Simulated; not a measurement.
Take the following structure.

```cif
data_structure
_symmetry_space_group_name_H-M 'P m -3 m'
_symmetry_Int_Tables_number 221
_cell_length_a 3.3669
_cell_length_b 3.3669
_cell_length_c 3.3669
_cell_angle_alpha 90.000
_cell_angle_beta 90.000
_cell_angle_gamma 90.000
_cell_volume 38.17
loop_
_atom_site_label
_atom_site_type_symbol
_atom_site_symmetry_multiplicity
_atom_site_Wyckoff_symbol
_atom_site_fract_x
_atom_site_fract_y
_atom_site_fract_z
_atom_site_occupancy
Sc1 Sc 1 b 0.50000 0.50000 0.50000 1
Ag1 Ag 1 a 0.00000 0.00000 0.00000 1
```

> Say what kind of structure these coordinates give.

The material is ScAg. The symmetry is that of Pm-3m (No. 221), on a primitive cubic lattice. Among the common structure types it is caesium chloride (CsCl, B2) type. There are 2 atoms in the cell: 1 Sc, 1 Ag. Sc is linked to eight Ag in a cubic arrangement at 2.92 Å. Each Ag has eight Sc in a cubic arrangement at 2.92 Å. The bonds build a three-dimensional framework.

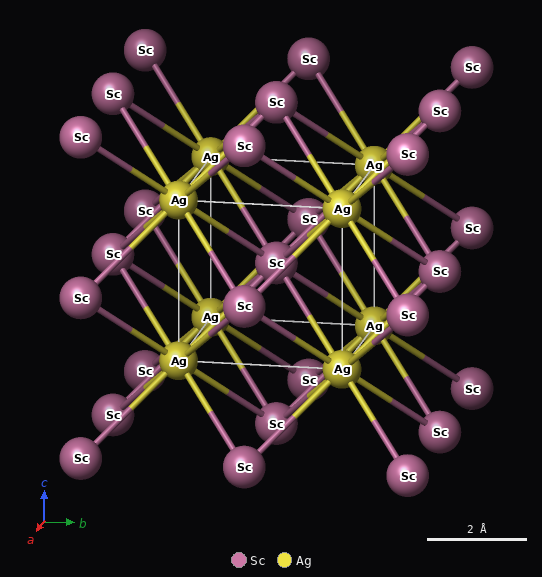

The image is a ball-and-stick drawing of a crystal, viewed slightly off an axis. The lines enclose the conventional unit cell; boundary atoms appear with their images. Every bond is drawn to its end, so some atoms lie outside the box. Colours: scandium pink, silver yellow.

The structure was taken from a structure based on an entry of the Crystallography Open Database. The cell was then strained or its atoms displaced on purpose. It was run through an electronic-structure code as a DFT input.

At this level of theory the cell isn't at rest (compressed, at 6 GPa), so its distances can differ from those at equilibrium, the more so the softer the solid.

Cost: the PBE single point behind this (2 atoms in its input) took 2.8 s of wall time on one thread of Arm Neoverse V1. The command was `dft run input.yaml --threads 1 --pin off --max-ram 2560MiB --backend cpu --events-out ev --progress --plain --runs-dir out`. The host was shared, so the time is rough. The program was a development build.
